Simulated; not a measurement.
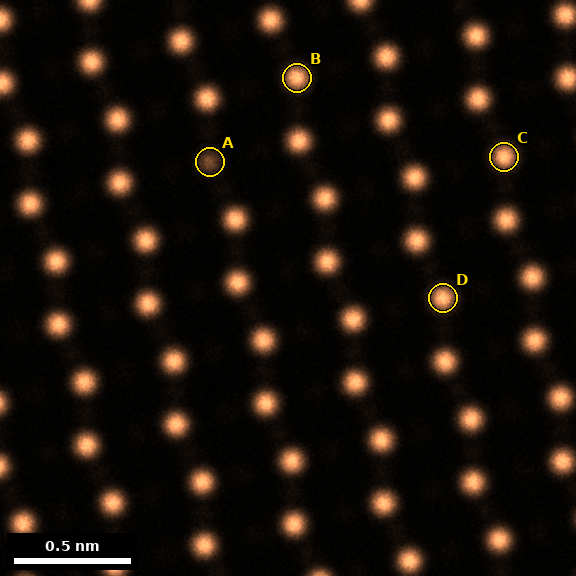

Z-contrast image of WO$_{3}$ (P4/nmm, No. 129) along [100]. Simulation: incoherent imaging, intensity Z^1.7 per atom, probe width 0.78 Å, thin sample. Shot noise was added.

The sample is 1 repeat (5.3 Å) thick. One point defect was put into the perfect crystal, without relaxing the atoms around it. Brightness is counted from the darkest point of the image. Host structure: the geometry given to an electronic-structure calculation, possibly off equilibrium.

**Which ringed column holds the defect, and does it scatter more or less than its equals?**

A; it scatters less. The column holds 1 atom (W) through the sample, and one W atom is replaced by Mo, so its peak drops to about 40 % of that of its equals.

The run behind this (8 atoms in its input) needed 9.8 s on 2 threads (processor not recorded). The program was a development build.
